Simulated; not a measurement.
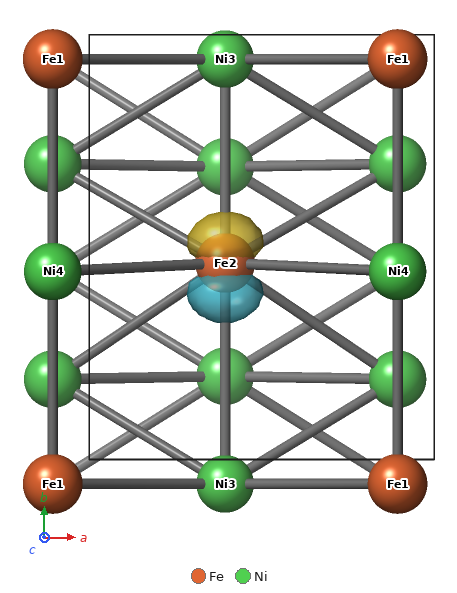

FeNi$_{3}$: one atom of the 8-atom cell (and its periodic copies) was moved a little. Density after less density before, yellow at +2 and cyan at −2 e/Å³, seen along the c axis; cell a = 4.03 Å, b = 4.97 Å, c = 4.31 Å, α = 90.00°, β = 90.00°, γ = 90.00°. The lobes lie largely inside the PAW sphere, where the density is a smoothed one.

Space group Pmmn; the calculation finds a residual pressure of about −4 GPa at this fixed cell; spin-polarised. Net moment 9.0 μB in the 8-atom cell of the calculation; not all magnetic orders were tried. The cell comes from a database of computed structures, not from a measurement.

Level of theory: DFT PBEsol, scalar-relativistic, plane waves, PAW.

Find the displaced atom and its direction.

Fe2 moved towards the yellow lobe, upwards in the picture. In the run the shift was 0.10 Å along [0 1 0] in the axes of the cell drawn.

What restoring force does the calculation give for this move?

The force on it changes by 0.90 eV/Å along the move, against it: a stiffness of about 9 eV/Å² for this sublattice shift.

Run times: 13 min (moved atom) and 6.2 min (base cell), on 2 threads of Arm Neoverse N1, on a shared host.
